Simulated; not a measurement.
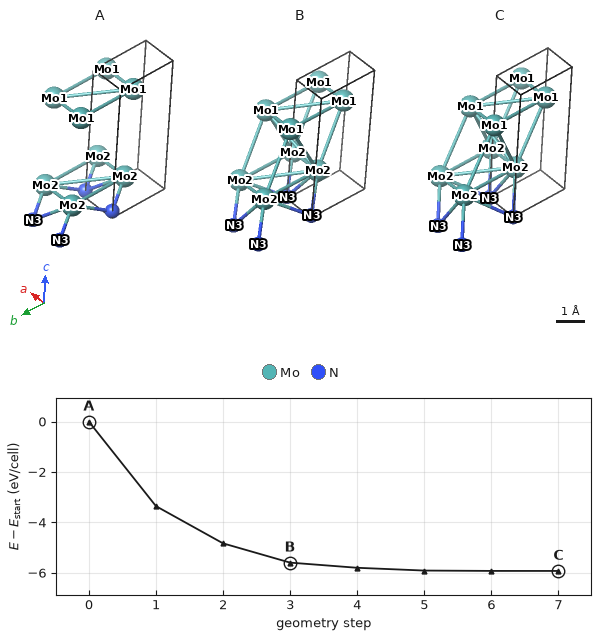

Frames of a relaxation of a crystal of Mo2N (set up in P1), marked on the history of the run. A ball-and-stick model of the cell of the calculation, reduced to other axes, repeated 2 × 2 × 1 with one cell outlined, seen from a free direction. Lengths and directions refer to the drawn axes.

Case: all atoms moved at random, sigma 0.4 Å for each component, cell strained at random, sigma 0.03; relaxed back.

Method: DFT PBEsol, scalar-relativistic, plane waves, PAW.

The input:
```yaml
crystal:
  lattice:
    - [1.2227261289, 0.9660939225, 5.0823052473]
    - [-1.5499224895, 0.8455783991, 5.1980765969]
    - [-0.2679676851, -1.6558876796, 5.1139475474]
  atoms:
    - { symbol: Mo, position: [0.134900342, 0.2414703615, 0.3915873576] }
    - { symbol: Mo, position: [0.8913402226, 0.6658215045, 0.6374249385] }
    - { symbol: "N", position: [-0.0262405646, 0.092708134, -0.0290122961] }
basis:
  ecutwfc: 420
kpoints:
  mp_grid: { grid: [12, 12, 12] }
hamiltonian:
  xc: pbesol
scf:
  occupations: { method: gaussian, width: 0.15 }
output:
  forces: true
  stress: true
  eigenvalues: true
relax:
  adjacent_minimum: "off"
  f_tol: 0.01
  max_steps: 80
  cell: { stress_tol: 0.1 }
```

Run as
```bash
dft run input.yaml --threads 1 --pin off --max-ram 2560MiB --backend cpu --events-out ev --progress --plain --runs-dir out
```

Question: What happens along the run?

Answer: The run was cut off at its time limit before it had confirmed the relaxation, so the last structure need not be the relaxed one. After 7 geometry steps the energy has fallen by 5.922 eV per cell of the calculation. Largest force component: 16 eV/Å at the start, 0.0023 eV/Å at the end. The pressure goes from 84.90 to 0.05 GPa. The largest move relative to the cell is that of Mo2, 0.54 Å roughly along [3 2 1]. By element the largest moves are Mo 0.54 Å, N 0.27 Å. Cell: a 2.778 → 2.867 Å (+3.2 %), b 2.812 → 2.875 Å (+2.2 %), c 5.316 → 5.200 Å (−2.2 %), α 94.9° → 90.1°, β 101.4° → 105.9°, γ 114.7° → 120.0°. Volume −3.0 %. Some distances before and after: Mo1–Mo2 3.916 → 2.814 Å, Mo1–Mo2 (another image) 2.465 → 3.136 Å, Mo2–N3 1.567 → 2.127 Å, Mo1–Mo2 (another image) 3.286 → 2.805 Å. New bonds form: Mo1–Mo2 (3.92 → 2.81 Å). Bond angles that change, for instance: Mo2–N3–Mo2 114.9° → 85.0°, Mo1–N3–Mo2 153.3° → 180.0°, Mo1–N3–Mo2 71.1° → 95.0°. Within 0.06 Å the space group is P1 at the start and R-3m at the end; at a tighter tolerance small leftover displacements or strains of the cell lower it. From step 0 to 3: Mo2 moves most (0.41 Å), volume −4.9 %, energy −5.592 eV per cell of the calculation. From step 3 to 7: Mo2 moves most (0.14 Å), volume +1.9 %, energy −0.330 eV per cell of the calculation.

The PBEsol cell relaxation behind this (3 atoms in its input) was stopped at its time limit after 12 min of wall time on one thread of Arm Neoverse V1, with a peak memory of 0.89 GiB. The host was shared with other jobs. The program was a development build.
